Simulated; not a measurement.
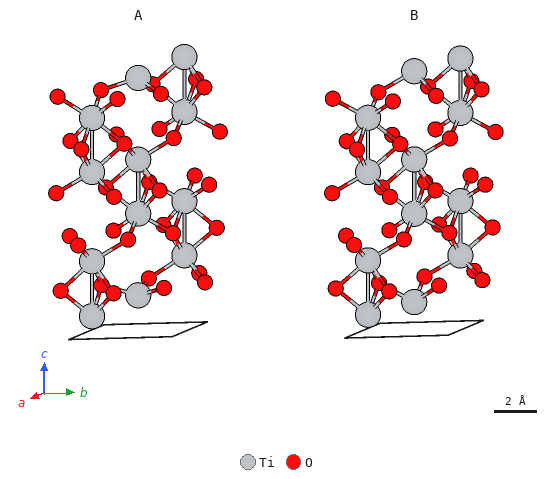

Two geometries of a slab of composition Ti₄O₅ (cut from the R-3c phase), drawn at one scale. One is the start of a relaxation, the other its converged end. The picture is a ball-and-stick view of the cell of the calculation, outlined in the plane, without the vacuum (origin shifted), seen slightly off an axis.

Theory: DFT PBE, scalar-relativistic, plane waves, PAW. Set-up: plane-wave cutoff 420 eV; k-point mesh 9 × 9 × 1; occupations gaussian; smearing width 0.1 eV; no spin polarisation; dipole correction; atoms relaxed in a fixed cell; force threshold 0.02 eV/Å; at most 60 steps.

**Which one is relaxed?**

Structure A is the relaxed one. Case: (0 0 1) slab, atoms relaxed. The slab is the (0 0 1) face of Ti2O3. The largest moves relative to the layer's centre, 0.33 Å, are those of Ti atoms. By element the largest moves are Ti 0.33 Å, O 0.13 Å. The cell doesn't change. Near-neighbour distances that change, for instance: O–Ti 2.021 → 1.908 Å, Ti–Ti 2.964 → 3.036 Å, O–Ti 2.078 → 2.028 Å, O–Ti 2.021 → 2.059 Å. Among the angles between lasting bonds that change: O–Ti–O 97.6° → 111.7°, Ti–O–Ti 132.9° → 124.3°, Ti–O–Ti 92.6° → 100.9°. After 6 geometry steps the energy has fallen by 0.559 eV per cell of the calculation. Largest force component: 1.3 eV/Å at the start, 0.0056 eV/Å at the end. The run took 9.2 min on 4 threads of Intel(R) Xeon(R) Processor @ 2.50GHz (Skylake/Cascade Lake), with other jobs on the host, peak memory 2.4 GiB.
